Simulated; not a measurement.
# Geometry relaxation of Ga16O25 (part 1 of 3)

- system: Ga16O25 (defect cell, 41 atoms in the cell)
- method: DFT PBE, scalar-relativistic, plane waves, PAW, no spin polarisation

The structure derives from a Materials Project entry. It belongs to a series of runs on one base structure; here: O_i, charge +0, atoms relaxed at the host's cell. Figures and captions count atoms from 1; the log counts them from 0 in places.

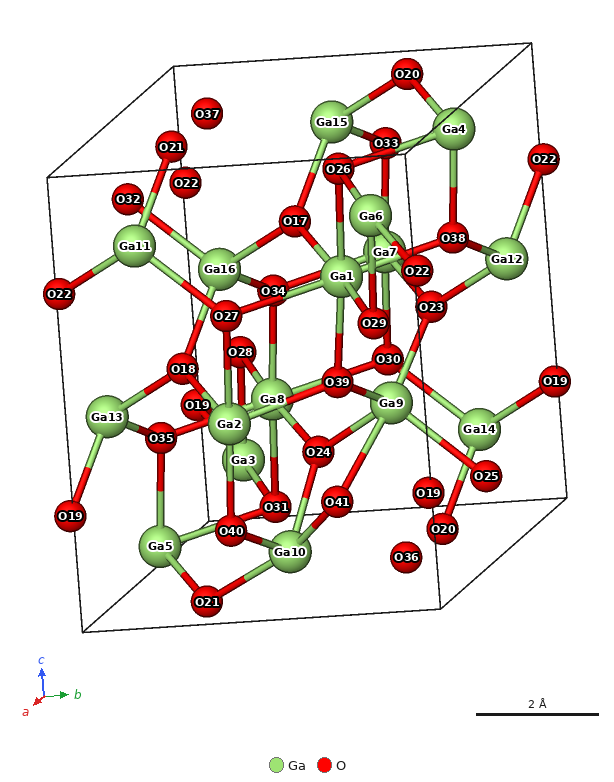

Figure 1. The input geometry (ball-and-stick view of the cell of the calculation, seen slightly off an axis; atoms are numbered from 1 in the order of the input).

## Summary

- outcome: converged
- electrons treated: 358
- free energy: −74723.2517 eV
- Fermi energy: 9.580 eV
- gap on the k-point mesh: 2.51 eV
- final volume: 438.55 Å³
- largest force (length of the vector) at the end: 0.008 eV/Å
- hardware: 8 threads of Arm Neoverse V1, 24 GiB of memory available, shared host
- wall time: 3.9 min (CPU time 30 min)
- peak memory: 2.1 GiB

## Input
```yaml
crystal:
  lattice:
    - [-4.8290928649, -1.5416333701, -5.7151521778]
    - [-6.2270640138, 4.6249001104, -0.0062293264]
    - [1.397971149, 6.1665334805, -5.7089228514]
  atoms:
    - { symbol: Ga, position: [0.6509655799, 0.6660407054, 0.6632108659] }
    - { symbol: Ga, position: [0.9009655799, 0.4160407054, 0.4132108659] }
    - { symbol: Ga, position: [0.1509655799, 0.1660407054, 0.1632108659] }
    - { symbol: Ga, position: [0.4009655799, 0.9160407054, 0.9132108659] }
    - { symbol: Ga, position: [0.5990344201, 0.0839592946, 0.0867891341] }
    - { symbol: Ga, position: [0.8490344201, 0.8339592946, 0.8367891341] }
    - { symbol: Ga, position: [0.0990344201, 0.5839592946, 0.5867891341] }
    - { symbol: Ga, position: [0.3490344201, 0.3339592946, 0.3367891341] }
    - { symbol: Ga, position: [0.462170979, 0.7061699254, 0.3370069658] }
    - { symbol: Ga, position: [0.7110205569, 0.4862253499, 0.0818746722] }
    - { symbol: Ga, position: [0.9648084014, 0.2150436809, 0.8299193397] }
    - { symbol: Ga, position: [0.2148084014, 0.9650436809, 0.5799193397] }
    - { symbol: Ga, position: [0.7851915986, 0.0349563191, 0.4200806603] }
    - { symbol: Ga, position: [0.0351915986, 0.7849563191, 0.1700806603] }
    - { symbol: Ga, position: [0.2851915986, 0.5349563191, 0.9200806603] }
    - { symbol: Ga, position: [0.5351915986, 0.2849563191, 0.6700806603] }
    - { symbol: O, position: [0.5003632193, 0.4916869295, 0.7563256077] }
    - { symbol: O, position: [0.7503632193, 0.2416869295, 0.5063256077] }
    - { symbol: O, position: [0.0003632193, 0.9916869295, 0.2563256077] }
    - { symbol: O, position: [0.2503632193, 0.7416869295, 0.0063256077] }
    - { symbol: O, position: [0.7496367807, 0.2583130705, 0.9936743923] }
    - { symbol: O, position: [0.9996367807, 0.0083130705, 0.7436743923] }
    - { symbol: O, position: [0.2496367807, 0.7583130705, 0.4936743923] }
    - { symbol: O, position: [0.4999676137, 0.5069830681, 0.2490374853] }
    - { symbol: O, position: [0.412440262, 0.9349517816, 0.1518962293] }
    - { symbol: O, position: [0.662440262, 0.6849517816, 0.9018962293] }
    - { symbol: O, position: [0.912440262, 0.4349517816, 0.6518962293] }
    - { symbol: O, position: [0.162440262, 0.1849517816, 0.4018962293] }
    - { symbol: O, position: [0.837559738, 0.8150482184, 0.5981037707] }
    - { symbol: O, position: [0.087559738, 0.5650482184, 0.3481037707] }
    - { symbol: O, position: [0.337559738, 0.3150482184, 0.0981037707] }
    - { symbol: O, position: [0.587559738, 0.0650482184, 0.8481037707] }
    - { symbol: O, position: [0.0727681928, 0.6002147927, 0.8180309537] }
    - { symbol: O, position: [0.3227681928, 0.3502147927, 0.5680309537] }
    - { symbol: O, position: [0.5727681928, 0.1002147927, 0.3180309537] }
    - { symbol: O, position: [0.8157214064, 0.8465178889, 0.0765274681] }
    - { symbol: O, position: [0.1772318072, 0.1497852073, 0.9319690463] }
    - { symbol: O, position: [0.4272318072, 0.8997852073, 0.6819690463] }
    - { symbol: O, position: [0.6695213516, 0.6386124489, 0.4368023339] }
    - { symbol: O, position: [0.9196343734, 0.4047892406, 0.1834286803] }
    - { symbol: O, position: [0.7283085578, 0.6342405196, 0.1883647246] }
  host:
    lattice:
      - [6.2270640138, -1.5416333701, 0.0062293264]
      - [6.2270640138, 1.5416333701, 0.0062293264]
      - [-1.397971149, 0.0, 5.7089228514]
    atoms:
      - { symbol: Ga, position: [0.3414968574, 0.3414968574, 0.6858235542] }
      - { symbol: Ga, position: [0.6585031426, 0.6585031426, 0.3141764458] }
      - { symbol: Ga, position: [0.9100739588, 0.9100739588, 0.2052722589] }
      - { symbol: Ga, position: [0.0899260412, 0.0899260412, 0.7947277411] }
      - { symbol: O, position: [0.5039749256, 0.5039749256, 0.743311173] }
      - { symbol: O, position: [0.4960250744, 0.4960250744, 0.256688827] }
      - { symbol: O, position: [0.8263039782, 0.8263039782, 0.4356635088] }
      - { symbol: O, position: [0.1736960218, 0.1736960218, 0.5643364912] }
      - { symbol: O, position: [0.1635085073, 0.1635085073, 0.1092008536] }
      - { symbol: O, position: [0.8364914927, 0.8364914927, 0.8907991464] }
basis:
  ecutwfc: 420
  xc_grid: 2
kpoints:
  mp_grid: { grid: [2, 2, 2], shift: [0.5, 0.5, 0.5] }
hamiltonian:
  xc: pbe
scf:
  occupations: { method: gaussian, width: 0.02 }
output:
  forces: true
  stress: false
  eigenvalues: true
  charged_corrections:
    defect_position: [0.7172619, 0.63988095, 0.19940476]
    epsilon:
      - [11.4967, 0.0, -0.5625]
      - [0.0, 11.6406, 0.0]
      - [-0.5625, 0.0, 13.7955]
  write_density: true
  write_potential: true
  elf: true
  volumetric_format: npy
relax:
  adjacent_minimum: "off"
  f_tol: 0.03
  max_steps: 40
```

Launched with:
```bash
dft run input.yaml --threads 8 --pin off --max-ram 16384MiB --backend cpu --events-out ev --progress --plain --runs-dir out
```

## Log
```
Engine: dft, aarch64-unknown-linux-gnu
Pseudopotentials: kind: paw
Pseudopotential: Ga, paw, valence charge 13, recommended cutoff 420 eV (normal), Ga.paw
Pseudopotential: O, paw, valence charge 6, recommended cutoff 420 eV (normal), O.paw
Functional definition: PBE
  parameter kappa = 0.804
  parameter beta = 0.06672455060314922
  exchange = pbe_x(kappa = kappa, mu = beta*pi^2/3)
  correlation = pbe_c(beta = beta)
Crystal: 41 atoms, lattice volume = 438.546 Å³
Basis set: ecut = 420 eV, 8573 PW (Γ), exchange–correlation on 108×108×120 points (8 copies of the dense FFT grid, shifted against one another)
Bands: 220, of which v1, the nominal top of the filled ones, is band 179 counted from 1 (178 counted from 0)
Symmetry: 1 space group operations
Space group: P1 (ITA 1), of the structure as read, at distance tolerance 7.6e-5 Å
k-points: 4 of 8 (time reversal used)
Non-local potential: Ga, projectors of the file, l = 0: 2, l = 1: 2, l = 2: 3, l = 3: 1
Non-local potential: O, projectors of the file, l = 0: 2, l = 1: 2, l = 2: 1
PAW form: soft (Blöchl's): semilocal exchange-correlation on the pseudo side does not see the compensation charge
PAW one-centre angular grid: Ga, 590 points (default); XC on 64 Gauss nodes
PAW one-centre angular grid: O, 110 points (default); XC on 64 Gauss nodes
Initial density: superposition of atomic densities (neutral atoms: chi_scale 0, normalization atom), corrected by the library's trained network
Initial wavefunctions: pseudopotential atomic-orbital guess
Functional: x = pbe(κ = 0.804, μ = 0.2195149727645171), c = pbe(β = 0.06672455060314922)
SCF iter   1: F=—  HF=-74718.800019 eV  |F-HF|=—  |Δ(HF+E_count)|=         —  Δρ=1.52e-2  dr2=4.27e-1  ethr=1.77e-3  ⟨swp⟩=6.2  Hψ=3231  notcnv=0  defer=5
preconditioner: auto → Resta (q_TF=auto, 2.638 Å⁻¹)  ε∞=4.7  [insulator: Δε(μ)=0.271 eV  Ē_g=17.338 eV  σ=0.020 eV  W_gap=1.00  n_scr=134 (ndim 8)  ℏωp=33.5 eV  f_vac=0.022  D(μ)=0.00/eV (n_scr^D=0)  ε∞_Penn≈4.7]
SCF iter   2: F=—  HF=-74718.708859 eV  |F-HF|=—  |Δ(HF+E_count)|=   9.12e-2  Δρ=6.73e-3  dr2=7.89e-2  ethr=1.19e-4  ⟨swp⟩=3.0  Hψ=1759  notcnv=0  defer=137
SCF iter   3: F=—  HF=-74718.703257 eV  |F-HF|=—  |Δ(HF+E_count)|=   5.60e-3  Δρ=1.36e-2  dr2=4.96e-1  ethr=2.20e-5  ⟨swp⟩=3.0  Hψ=1490  notcnv=0  defer=137  recentre
SCF iter   4: F=—  HF=-74718.721528 eV  |F-HF|=—  |Δ(HF+E_count)|=   1.83e-2  Δρ=1.88e-2  dr2=8.25e-1  ethr=2.20e-5  ⟨swp⟩=2.0  Hψ=1486  notcnv=0  defer=137
SCF iter   5: F=—  HF=-74718.691068 eV  |F-HF|=—  |Δ(HF+E_count)|=   3.05e-2  Δρ=3.56e-3  dr2=2.78e-2  ethr=2.20e-5  ⟨swp⟩=2.0  Hψ=906  notcnv=0  defer=137
SCF iter   6: F=—  HF=-74718.694797 eV  |F-HF|=—  |Δ(HF+E_count)|=   3.73e-3  Δρ=9.06e-3  dr2=1.00e-1  ethr=7.76e-6  ⟨swp⟩=2.0  Hψ=1485  notcnv=0  defer=137  recentre
SCF iter   7: F=—  HF=-74718.689475 eV  |F-HF|=—  |Δ(HF+E_count)|=   5.32e-3  Δρ=1.63e-3  dr2=4.72e-3  ethr=7.76e-6  ⟨swp⟩=2.0  Hψ=1460  notcnv=0  defer=137
SCF iter   8: F=—  HF=-74718.689425 eV  |F-HF|=—  |Δ(HF+E_count)|=   4.95e-5  Δρ=6.44e-4  dr2=8.20e-4  ethr=1.32e-6  ⟨swp⟩=1.0  Hψ=845  notcnv=0  defer=137
SCF iter   9: F=—  HF=-74718.689355 eV  |F-HF|=—  |Δ(HF+E_count)|=   7.02e-5  Δρ=2.92e-4  dr2=1.54e-4  ethr=2.29e-7  ⟨swp⟩=1.5  Hψ=813  notcnv=0  defer=137
SCF iter  10: F=—  HF=-74718.689357 eV  |F-HF|=—  |Δ(HF+E_count)|=   1.34e-6  Δρ=1.88e-4  dr2=6.39e-5  ethr=4.30e-8  ⟨swp⟩=1.0  Hψ=778  notcnv=0  defer=137
SCF iter  11: F=—  HF=-74718.689356 eV  |F-HF|=—  |Δ(HF+E_count)|=   6.73e-7  Δρ=1.14e-4  dr2=2.11e-5  ethr=6.28e-9  ⟨swp⟩=14.0  Hψ=6953  notcnv=0
SCF iter  12: F=-74718.689353 eV  HF=-74718.689355 eV  |F-HF|=2.07e-6  |Δ(HF+E_count)|=   1.25e-6  Δρ=5.92e-5  dr2=4.05e-6  ethr=5.89e-9  ⟨swp⟩=8.2  Hψ=5562  notcnv=0
SCF 1 converged in 12 iterations: F = -74718.689353 eV  dr2 = 4.05e-6
  greatest PAW one-centre occupation: 0.998 electrons in one spin orbital (limit 2), on the Ga atom at site 0 (counted from 0), in its partial waves of l = 2
relax step   1: F+E_penalty+E_count = -74718.68935261 eV  Δ(F+E_penalty+E_count) = +0.000e0 eV  max|allowed force component| = 6.137e0 eV/Å  Δτ_max = 0.0000 Å  (12 SCF iters, dr2 threshold 2.25e-5 eV, accepted)
Initial density: handed on by an earlier stage of this run
Initial wavefunctions: those handed on with the density
iter 1 solved again at ethr=3.70e-4 eV; its pass at ethr=3.10e-3 eV (dr2=1.32e0 eV) is discarded
SCF iter   1: F=—  HF=-74721.253236 eV  |F-HF|=—  |Δ(HF+E_count)|=         —  Δρ=2.88e-2  dr2=1.31e0  ethr=3.70e-4  ⟨swp⟩=1.0  Hψ=3104  notcnv=0  defer=128
preconditioner: auto → Resta (q_TF=auto, 2.638 Å⁻¹)  ε∞=4.7  [insulator: Δε(μ)=0.716 eV  Ē_g=17.375 eV  σ=0.020 eV  W_gap=1.00  n_scr=134 (ndim 8)  ℏωp=33.5 eV  f_vac=0.023  D(μ)=0.00/eV (n_scr^D=0)  ε∞_Penn≈4.7]
SCF iter   2: F=—  HF=-74721.196823 eV  |F-HF|=—  |Δ(HF+E_count)|=   5.64e-2  Δρ=2.42e-2  dr2=1.65e0  ethr=3.65e-4  ⟨swp⟩=3.0  Hψ=1486  notcnv=0  defer=128
SCF iter   3: F=—  HF=-74721.133731 eV  |F-HF|=—  |Δ(HF+E_count)|=   6.31e-2  Δρ=1.59e-2  dr2=7.22e-1  ethr=3.65e-4  ⟨swp⟩=2.0  Hψ=1482  notcnv=0  defer=128
SCF iter   4: F=—  HF=-74721.084344 eV  |F-HF|=—  |Δ(HF+E_count)|=   4.94e-2  Δρ=7.81e-3  dr2=1.77e-1  ethr=2.02e-4  ⟨swp⟩=2.0  Hψ=839  notcnv=0  defer=133
SCF iter   5: F=—  HF=-74721.071278 eV  |F-HF|=—  |Δ(HF+E_count)|=   1.31e-2  Δρ=1.91e-3  dr2=1.13e-2  ethr=4.94e-5  ⟨swp⟩=2.0  Hψ=1125  notcnv=0  defer=139
SCF iter   6: F=—  HF=-74721.071632 eV  |F-HF|=—  |Δ(HF+E_count)|=   3.54e-4  Δρ=7.28e-4  dr2=1.84e-3  ethr=3.15e-6  ⟨swp⟩=2.0  Hψ=1466  notcnv=0  defer=139
SCF iter   7: F=—  HF=-74721.071429 eV  |F-HF|=—  |Δ(HF+E_count)|=   2.03e-4  Δρ=3.06e-4  dr2=2.05e-4  ethr=5.15e-7  ⟨swp⟩=2.0  Hψ=1461  notcnv=0  defer=139
SCF iter   8: F=—  HF=-74721.071422 eV  |F-HF|=—  |Δ(HF+E_count)|=   7.03e-6  Δρ=1.01e-4  dr2=3.51e-5  ethr=2.79e-8  ⟨swp⟩=15.0  Hψ=7500  notcnv=0
SCF iter   9: F=-74721.071429 eV  HF=-74721.071431 eV  |F-HF|=2.22e-6  |Δ(HF+E_count)|=   9.74e-6  Δρ=4.04e-5  dr2=5.83e-6  ethr=9.79e-9  ⟨swp⟩=10.5  Hψ=7640  notcnv=0
SCF 2 converged in 9 iterations: F = -74721.071429 eV  dr2 = 5.83e-6
relax step   2: F+E_penalty+E_count = -74721.07142919 eV  Δ(F+E_penalty+E_count) = -2.382e0 eV  max|allowed force component| = 4.051e0 eV/Å  Δτ_max = 0.1920 Å  (9 SCF iters, dr2 threshold 1.00e-4 eV, accepted)
[... from here on the SCF iterations and repeated set-up lines of each step are left out, up to the last step ...]
SCF 3 converged in 8 iterations: F = -74722.062302 eV  dr2 = 9.52e-6
relax step   3: F+E_penalty+E_count = -74722.06230200 eV  Δ(F+E_penalty+E_count) = -9.909e-1 eV  max|allowed force component| = 2.567e0 eV/Å  Δτ_max = 0.1949 Å  (8 SCF iters, dr2 threshold 1.00e-4 eV, accepted)
SCF 4 converged in 7 iterations: F = -74722.551265 eV  dr2 = 1.09e-5
relax step   4: F+E_penalty+E_count = -74722.55126453 eV  Δ(F+E_penalty+E_count) = -4.890e-1 eV  max|allowed force component| = 1.939e0 eV/Å  Δτ_max = 0.2000 Å  (7 SCF iters, dr2 threshold 1.00e-4 eV, accepted)
SCF 5 converged in 7 iterations: F = -74722.868231 eV  dr2 = 8.94e-6
relax step   5: F+E_penalty+E_count = -74722.86823080 eV  Δ(F+E_penalty+E_count) = -3.170e-1 eV  max|allowed force component| = 5.620e-1 eV/Å  Δτ_max = 0.1990 Å  (7 SCF iters, dr2 threshold 1.00e-4 eV, accepted)
SCF 6 converged in 7 iterations: F = -74723.057093 eV  dr2 = 7.79e-6
relax step   6: F+E_penalty+E_count = -74723.05709283 eV  Δ(F+E_penalty+E_count) = -1.889e-1 eV  max|allowed force component| = 4.404e-1 eV/Å  Δτ_max = 0.2000 Å  (7 SCF iters, dr2 threshold 2.65e-5 eV, accepted)
SCF 7 converged in 7 iterations: F = -74723.122539 eV  dr2 = 2.53e-6
relax step   7: F+E_penalty+E_count = -74723.12253949 eV  Δ(F+E_penalty+E_count) = -6.545e-2 eV  max|allowed force component| = 3.894e-1 eV/Å  Δτ_max = 0.1522 Å  (7 SCF iters, dr2 threshold 1.63e-5 eV, accepted)
SCF 8 converged in 7 iterations: F = -74723.180533 eV  dr2 = 1.50e-5
relax step   8: F+E_penalty+E_count = -74723.18053347 eV  Δ(F+E_penalty+E_count) = -5.799e-2 eV  max|allowed force component| = 4.455e-1 eV/Å  Δτ_max = 0.2000 Å  (7 SCF iters, dr2 threshold 9.32e-5 eV, accepted)
SCF 9 converged in 6 iterations: F = -74723.216440 eV  dr2 = 6.71e-6
relax step   9: F+E_penalty+E_count = -74723.21643955 eV  Δ(F+E_penalty+E_count) = -3.591e-2 eV  max|allowed force component| = 2.473e-1 eV/Å  Δτ_max = 0.0604 Å  (6 SCF iters, dr2 threshold 1.00e-4 eV, accepted)
SCF 10 converged in 6 iterations: F = -74723.232485 eV  dr2 = 4.43e-6
relax step  10: F+E_penalty+E_count = -74723.23248477 eV  Δ(F+E_penalty+E_count) = -1.605e-2 eV  max|allowed force component| = 5.002e-1 eV/Å  Δτ_max = 0.0873 Å  (6 SCF iters, dr2 threshold 1.88e-5 eV, accepted)
SCF 11 converged in 5 iterations: F = -74723.241612 eV  dr2 = 1.68e-5
relax step  11: F+E_penalty+E_count = -74723.24161222 eV  Δ(F+E_penalty+E_count) = -9.127e-3 eV  max|allowed force component| = 1.230e-1 eV/Å  Δτ_max = 0.0271 Å  (5 SCF iters, dr2 threshold 7.71e-5 eV, accepted)
SCF 12 converged in 8 iterations: F = -74723.249157 eV  dr2 = 1.50e-7
relax step  12: F+E_penalty+E_count = -74723.24915686 eV  Δ(F+E_penalty+E_count) = -7.545e-3 eV  max|allowed force component| = 6.702e-2 eV/Å  Δτ_max = 0.1289 Å  (8 SCF iters, dr2 threshold 9.45e-7 eV, accepted)
SCF 13 converged in 8 iterations: F = -74723.250803 eV  dr2 = 1.97e-8
relax step  13: F+E_penalty+E_count = -74723.25080326 eV  Δ(F+E_penalty+E_count) = -1.646e-3 eV  max|allowed force component| = 3.886e-2 eV/Å  Δτ_max = 0.0191 Å  (8 SCF iters, accepted)
SCF iter   1: F=—  HF=-74723.251761 eV  |F-HF|=—  |Δ(HF+E_count)|=         —  Δρ=1.90e-3  dr2=3.91e-3  ethr=8.52e-6  ⟨swp⟩=2.5  Hψ=1781  notcnv=0  defer=145
preconditioner: auto → Resta (q_TF=auto, 2.638 Å⁻¹)  ε∞=4.7  [insulator: Δε(μ)=2.519 eV  Ē_g=17.462 eV  σ=0.020 eV  W_gap=1.00  n_scr=134 (ndim 8)  ℏωp=33.5 eV  f_vac=0.021  D(μ)=0.00/eV (n_scr^D=0)  ε∞_Penn≈4.7]
SCF iter   2: F=—  HF=-74723.251226 eV  |F-HF|=—  |Δ(HF+E_count)|=   5.35e-4  Δρ=9.36e-4  dr2=8.59e-4  ethr=1.09e-6  ⟨swp⟩=2.0  Hψ=1740  notcnv=0  defer=145
SCF iter   3: F=—  HF=-74723.251230 eV  |F-HF|=—  |Δ(HF+E_count)|=   4.51e-6  Δρ=3.54e-4  dr2=2.23e-4  ethr=2.40e-7  ⟨swp⟩=2.0  Hψ=1451  notcnv=0  defer=145
SCF iter   4: F=—  HF=-74723.251227 eV  |F-HF|=—  |Δ(HF+E_count)|=   2.62e-6  Δρ=5.59e-5  dr2=9.31e-6  ethr=6.23e-8  ⟨swp⟩=2.0  Hψ=1451  notcnv=0  defer=145
SCF iter   5: F=—  HF=-74723.251686 eV  |F-HF|=—  |Δ(HF+E_count)|=   4.59e-4  Δρ=2.22e-5  dr2=1.63e-6  ethr=2.60e-9  ⟨swp⟩=2.0  Hψ=1451  notcnv=0  defer=145
SCF iter   6: F=—  HF=-74723.251686 eV  |F-HF|=—  |Δ(HF+E_count)|=   3.10e-7  Δρ=6.80e-6  dr2=1.87e-7  ethr=4.55e-10  ⟨swp⟩=2.0  Hψ=1447  notcnv=0  defer=145
SCF iter   7: F=-74723.251686 eV  HF=-74723.251686 eV  |F-HF|=1.08e-9  |Δ(HF+E_count)|=   6.82e-8  Δρ=2.37e-6  dr2=2.31e-8  ethr=2.79e-11  ⟨swp⟩=12.0  Hψ=6036  notcnv=0
SCF 14 converged in 7 iterations: F = -74723.251686 eV  dr2 = 2.31e-8
relax step  14: F+E_penalty+E_count = -74723.25168604 eV  Δ(F+E_penalty+E_count) = -8.828e-4 eV  max|allowed force component| = 7.211e-3 eV/Å  Δτ_max = 0.0146 Å  (7 SCF iters, accepted)
```

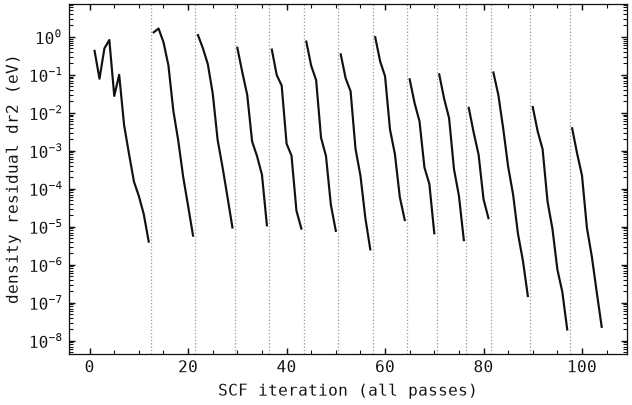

Figure 2. Convergence of the self-consistent field: density residual dr2 against the SCF iteration. The dotted lines part the SCF passes of the relaxation: geometry steps, rejected trials and re-solves on a re-selected basis. The 14 passes take 5 to 12 iterations each, 104 in all.

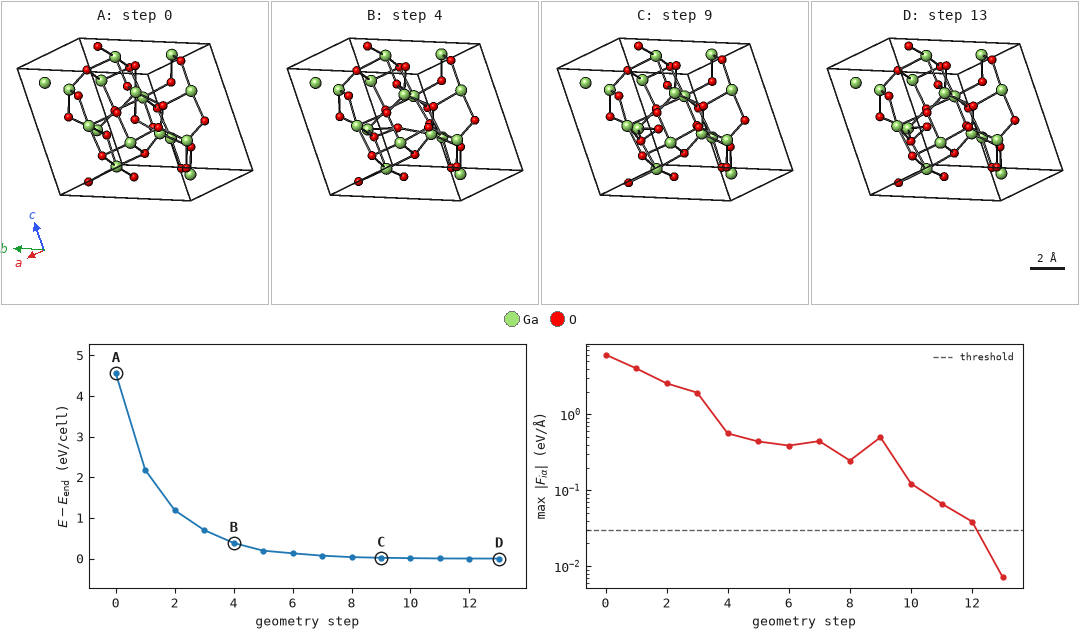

Figure 3. Frames of the relaxation (ball-and-stick view of the cell of the calculation (origin shifted), seen at an oblique angle) above the curves, on which the letters mark them (the first geometry is step 0 here and step 1 in the log).
